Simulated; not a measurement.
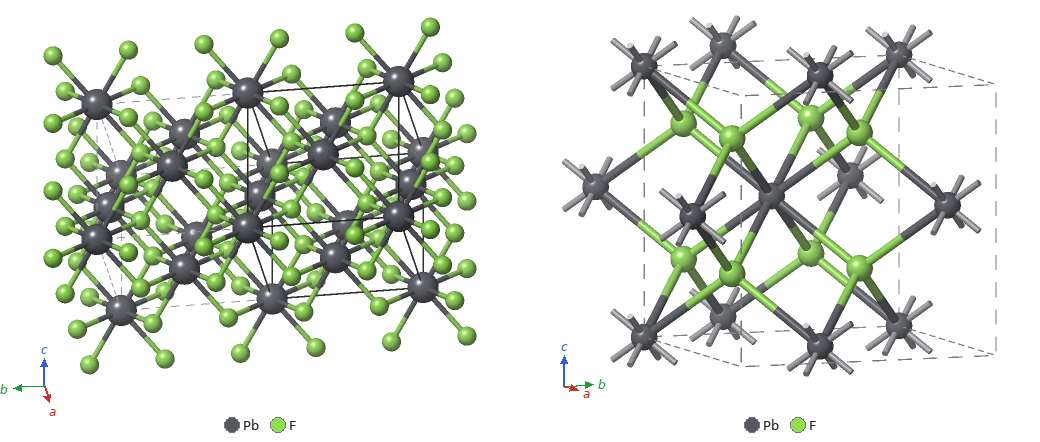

Left: the structure. Right: its underlying net. Nodes are coloured by element. Edges to nodes outside the piece are drawn as stubs.

System PbF2 (space group Fm-3m, No. 225); source of the atomic positions: a calculation's input that goes back to an entry of the Crystallography Open Database (an earlier step may have relaxed or displaced it).

Bonds are taken as F–Pb below 2.9 Å; no other contact counts. Atoms with one bond or none are removed and atoms with two bonds are replaced by edges, until no such atom is left.

The result is a binodal (4,8)-connected, three-periodic net: F is a 4-connected node; Pb is an 8-connected node, in the ratio 2:1. It is the flu net, known from fluorite. It is a single net, without interpenetration.

```csv
node,links,point symbol,coordination sequence
F,4,4⁶,4 22 24 82 64 182 124 322
Pb,8,4¹²·6¹²·8⁴,8 12 48 42 128 92 248 162
```

Time and hardware: the calculation behind this (3 atoms in its input) took 20 s of wall time on one NVIDIA H100 GPU, with one thread of AMD EPYC 7R13 (Zen 3). The host was shared with other jobs. The program was a development build.
